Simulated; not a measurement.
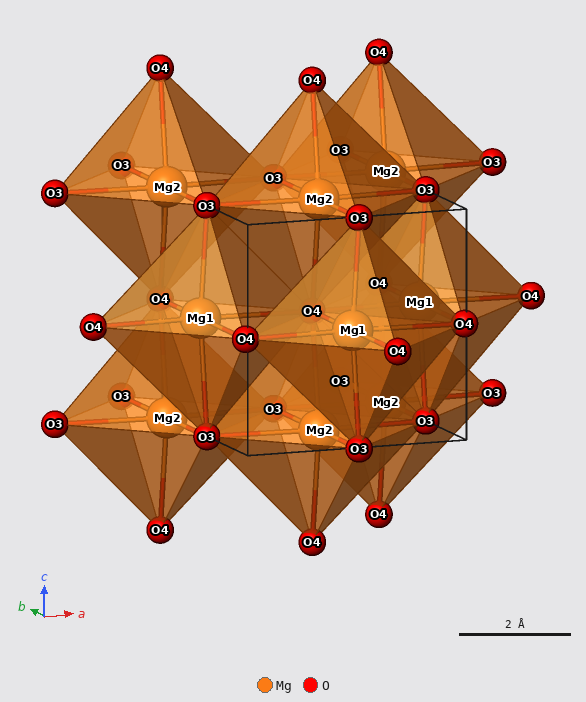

The structure as given in the input (polyhedral view of the cell 2 times as large as that of the calculation, set on its symmetry axes, seen slightly off an axis; polyhedra are completed across the faces of the cell; atoms are numbered from 1 in the order of the input).

**MgO: a failed or faulty run and its cure**

System: MgO (Cmcm, 4 atoms in the cell, total charge +6).
Method of the first run: DFT, PBE, plane waves, PAW, no spin polarisation.

The structure derives from an entry of the Crystallography Open Database. Some settings of this run were made unusual or wrong on purpose. Text and figures count atoms from 1; the logs count them from 0 in places.

**Input, the first run**
```yaml
crystal:
  lattice:
    - [0.0, -2.13515, -2.13515]
    - [0.0, 2.13515, -2.13515]
    - [4.2703, 0.0, 0.0]
  atoms:
    - { symbol: Mg, position: [0.5526895066, 0.4473104934, 0.5] }
    - { symbol: Mg, position: [-0.0526895066, 0.0526895066, 0.0] }
    - { symbol: O, position: [0.4759686805, 0.5240313195, 0.0] }
    - { symbol: O, position: [0.0240313195, -0.0240313195, 0.5] }
basis:
  ecutwfc: 420
kpoints:
  mp_grid: { grid: [8, 8, 6] }
hamiltonian:
  xc: pbe
scf:
  occupations: { method: gaussian, width: 0.05 }
  max_iter: 50
output:
  forces: true
  eigenvalues: true
  stress: true
total_charge: 6
```

Launched with:
```bash
dft run input.yaml --threads 2 --pin off --max-ram 5120MiB --backend cpu --events-out ev --progress --plain --runs-dir out
```

Hardware: 2 threads of Intel Xeon @ 2.50GHz (Skylake/Cascade Lake), 32 GiB of memory available, shared host.

**Output, shortened to warnings, some set-up lines, iterations and results (the first run)**
```
Basis set: ecut = 420 eV, 727 PW (Γ), exchange–correlation on 48×48×60 points (8 copies of the dense FFT grid, shifted against one another)
Symmetry: 8 space group operations
k-points: 84 of 384
Initial density: superposition of atomic densities (neutral atoms scaled as one to the charged cell's electrons: chi_scale 0, normalization atom), corrected by the library's trained network
[...]
SCF iter   1: F=—  HF=-5046.552971 eV  |F-HF|=—  |Δ(HF+E_count)|=         —  Δρ=5.08e-1  dr2=6.34e1  ethr=1.77e-3  ⟨swp⟩=5.7  Hψ=6692  notcnv=0
SCF iter   2: F=—  HF=-5018.515934 eV  |F-HF|=—  |Δ(HF+E_count)|=    2.80e1  Δρ=2.89e-1  dr2=2.53e1  ethr=1.77e-3  ⟨swp⟩=4.0  Hψ=4630  notcnv=0  defer=6
SCF iter   3: F=—  HF=-5013.512019 eV  |F-HF|=—  |Δ(HF+E_count)|=    5.00e0  Δρ=5.73e-2  dr2=1.31e0  ethr=1.77e-3  ⟨swp⟩=6.1  Hψ=4339  notcnv=0  defer=6
SCF iter   4: F=—  HF=-5013.604725 eV  |F-HF|=—  |Δ(HF+E_count)|=   9.27e-2  Δρ=2.69e-2  dr2=1.16e-1  ethr=1.77e-3  ⟨swp⟩=3.2  Hψ=3285  notcnv=0  defer=6
SCF iter   5: F=—  HF=-5013.657809 eV  |F-HF|=—  |Δ(HF+E_count)|=   5.31e-2  Δρ=2.45e-2  dr2=5.57e-2  ethr=4.45e-4  ⟨swp⟩=3.9  Hψ=2834  notcnv=0  defer=6
SCF iter   6: F=—  HF=-5013.661456 eV  |F-HF|=—  |Δ(HF+E_count)|=   3.65e-3  Δρ=5.23e-3  dr2=3.84e-3  ethr=2.14e-4  ⟨swp⟩=2.4  Hψ=1737  notcnv=0  defer=6
SCF iter   7: F=—  HF=-5013.664053 eV  |F-HF|=—  |Δ(HF+E_count)|=   2.60e-3  Δρ=1.50e-3  dr2=5.79e-4  ethr=1.48e-5  ⟨swp⟩=2.3  Hψ=1984  notcnv=0  defer=6
SCF iter   8: F=—  HF=-5013.664593 eV  |F-HF|=—  |Δ(HF+E_count)|=   5.40e-4  Δρ=1.20e-3  dr2=1.90e-4  ethr=2.23e-6  ⟨swp⟩=2.1  Hψ=2013  notcnv=0  defer=6
SCF iter   9: F=—  HF=-5013.664620 eV  |F-HF|=—  |Δ(HF+E_count)|=   2.73e-5  Δρ=1.73e-4  dr2=8.87e-6  ethr=7.31e-7  ⟨swp⟩=2.1  Hψ=1673  notcnv=0  defer=6
SCF iter  10: F=—  HF=-5013.664173 eV  |F-HF|=—  |Δ(HF+E_count)|=   4.47e-4  Δρ=6.46e-5  dr2=7.36e-7  ethr=3.41e-8  ⟨swp⟩=2.0  Hψ=2561  notcnv=0  defer=6
SCF iter  11: F=-5013.664174 eV  HF=-5013.664174 eV  |F-HF|=1.05e-7  |Δ(HF+E_count)|=   1.04e-6  Δρ=1.44e-5  dr2=4.54e-8  ethr=3.85e-10  ⟨swp⟩=7.3  Hψ=8020  notcnv=0
SCF 1 converged in 11 iterations: F = -5013.664174 eV  dr2 = 4.54e-8
SCF converged after 11 iterations
Free energy (F): -5013.664174 eV
Harris-Foulkes:  -5013.664174 eV  (|F-HF|=1.05e-7)
Internal energy: -5013.651710 eV  (E = F + TS)
E sigma→0 (E₀):  -5013.657942 eV
Entropy (-TS):   -0.012464 eV (-3.116 meV/atom)
Fermi energy:    0.256822 eV
--- Per-component energies (eV) ---
  E_band       = -635.932815
  E_kinetic    = 412.375450
  E_local      = -3230.727762  (includes V_loc(G=0)·N_el)
  E_nonlocal   = 275.340808
  E_hartree    = 1108.876970
  E_xc         = -149.836532
  E_vxc        = -189.736220  (∫ρ·V_xc dr)
  E_paw        = -890.431302  (= ΣΔE_a)
  E_vpaw       = -120.946152  (= ΣTr[D̂ρ^β])
  E_aug_tail   = 0.003357  (compensation charges beyond the density's cutoff)
  E_ewald      = -2539.252699
  E_smearing   = -0.012464  (= −TS)
  E_closure    = 0.000000  (closes the sum)
  E_deformation_potential = 105.669234  (in the stress; not in F)
  Σ components = -5013.664174   (vs F -5013.664174, Δ=0.00e0)
--- Forces (eV/Å), atoms counted from 1 ---
  atom   1  Mg     0.00000000     1.78945764     0.00000000
  atom   2  Mg     0.00000000    -1.78945764     0.00000000
  atom   3  O      0.00000000     2.86896424     0.00000000
  atom   4  O      0.00000000    -2.86896424     0.00000000
  max |Σ_I F_I| component: 4.44e-16 eV/Å
--- Stress (GPa, compression-positive) ---
      162.641002       0.000000       0.000000
        0.000000     170.800077       0.000000
        0.000000       0.000000     164.279295
  P = ⅓ Tr σ = 165.9068 GPa (1659.068 kbar)
```

> What went wrong, and how is the input to be mended?

A setting was made wrong on purpose: a charge that the system can't hold (`total_charge`). So large a charge makes the cell unphysical, and its energy depends on the uniform background. The program still converged; that alone doesn't make its numbers results for the intended system.

A run of the same system that converges differs from this input as follows (lines with − go, lines with + come):
```diff
-  max_iter: 50
-total_charge: 6
```

**Output, shortened to warnings, some set-up lines, iterations and results (the second run)**
```
Basis set: ecut = 420 eV, 727 PW (Γ), exchange–correlation on 48×48×60 points (8 copies of the dense FFT grid, shifted against one another)
Symmetry: 8 space group operations
k-points: 84 of 384
Initial density: superposition of atomic densities (neutral atoms: chi_scale 0, normalization atom), corrected by the library's trained network
[...]
SCF iter   1: F=—  HF=-4987.872056 eV  |F-HF|=—  |Δ(HF+E_count)|=         —  Δρ=7.75e-4  dr2=1.05e-4  ethr=1.77e-3  ⟨swp⟩=5.5  Hψ=7627  notcnv=0
SCF iter   2: F=—  HF=-4987.872209 eV  |F-HF|=—  |Δ(HF+E_count)|=   1.53e-4  Δρ=3.90e-4  dr2=1.88e-5  ethr=3.28e-7  ⟨swp⟩=2.4  Hψ=3894  notcnv=0
SCF iter   3: F=—  HF=-4987.872187 eV  |F-HF|=—  |Δ(HF+E_count)|=   2.16e-5  Δρ=9.78e-5  dr2=1.00e-6  ethr=5.86e-8  ⟨swp⟩=2.0  Hψ=2841  notcnv=0
SCF iter   4: F=-4987.872192 eV  HF=-4987.872192 eV  |F-HF|=1.97e-7  |Δ(HF+E_count)|=   4.83e-6  Δρ=1.94e-5  dr2=4.40e-8  ethr=3.14e-9  ⟨swp⟩=2.5  Hψ=2813  notcnv=0
SCF iter   5: F=-4987.872192 eV  HF=-4987.872192 eV  |F-HF|=7.88e-10  |Δ(HF+E_count)|=   2.09e-7  Δρ=2.48e-6  dr2=8.09e-10  ethr=1.37e-10  ⟨swp⟩=2.0  Hψ=2856  notcnv=0
SCF iter   6: F=-4987.872192 eV  HF=-4987.872192 eV  |F-HF|=5.28e-11  |Δ(HF+E_count)|=   1.01e-9  Δρ=4.50e-7  dr2=2.52e-11  ethr=2.53e-12  ⟨swp⟩=1.4  Hψ=4428  notcnv=0
SCF 1 converged in 6 iterations: F = -4987.872192 eV  dr2 = 2.52e-11
SCF converged after 6 iterations
Free energy (F): -4987.872192 eV
Harris-Foulkes:  -4987.872192 eV  (|F-HF|=5.28e-11)
Internal energy: -4987.872192 eV  (E = F + TS)
E sigma→0 (E₀):  -4987.872192 eV
Fermi energy:    9.799097 eV
--- Per-component energies (eV) ---
  E_band       = -602.665230
  E_kinetic    = 509.427526
  E_local      = -3263.861476  (includes V_loc(G=0)·N_el)
  E_nonlocal   = 285.566622
  E_hartree    = 1130.290651
  E_xc         = -209.880195
  E_vxc        = -268.906082  (∫ρ·V_xc dr)
  E_paw        = -900.167554  (= ΣΔE_a)
  E_vpaw       = -125.478093  (= ΣTr[D̂ρ^β])
  E_aug_tail   = 0.004933  (compensation charges beyond the density's cutoff)
  E_ewald      = -2539.252699
  E_smearing   = -0.000000  (= −TS)
  E_closure    = -0.000000  (closes the sum)
  Σ components = -4987.872192   (vs F -4987.872192, Δ=0.00e0)
--- Forces (eV/Å), atoms counted from 1 ---
  atom   1  Mg     0.00000000     1.64874972     0.00000000
  atom   2  Mg     0.00000000    -1.64874972     0.00000000
  atom   3  O      0.00000000    -0.39637519     0.00000000
  atom   4  O      0.00000000     0.39637519     0.00000000
  max |Σ_I F_I| component: 0.00e0 eV/Å
--- Stress (GPa, compression-positive) ---
        1.888589       0.000000       0.000000
        0.000000       2.314983       0.000000
        0.000000       0.000000      -3.885447
  P = ⅓ Tr σ = 0.1060 GPa (1.060 kbar)
```

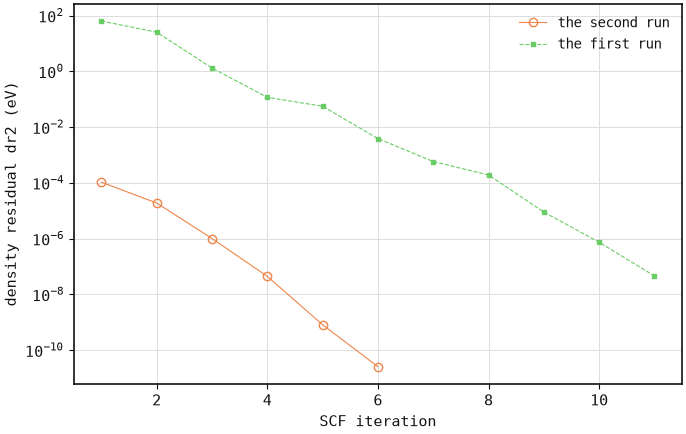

Convergence of the two runs: density residual dr2 against the SCF iteration. The second run takes 6 iterations in all, and the first run takes 11.

**The two runs side by side**

```csv
quantity,the first run,the second run
outcome,converged,converged
free energy per atom (eV),−1253.4160,−1246.9680
"energy per atom, smearing taken to zero (eV)",−1253.4145,−1246.9680
gap on the mesh (eV),0.00,4.19
pressure (GPa),165.91,0.11
largest force (eV/Å),2.869,1.649
SCF iterations,11,6
irreducible k-points,84,84
plane waves at Γ,727,727
wall time (shared host),2.3 s,1.7 s
```

The total energies belong to different systems, so their difference says nothing on which is more stable or more accurate. A gap of 4.19 eV opens on the mesh, where the first run has none. The pressure goes from 165.91 to 0.11 GPa. The largest force goes from 2.869 to 1.649 eV/Å. A charged cell is computed with a uniform neutralising background, so its energy and pressure depend on the cell and aren't those of a real crystal. The SCF takes 6 iterations against 11.
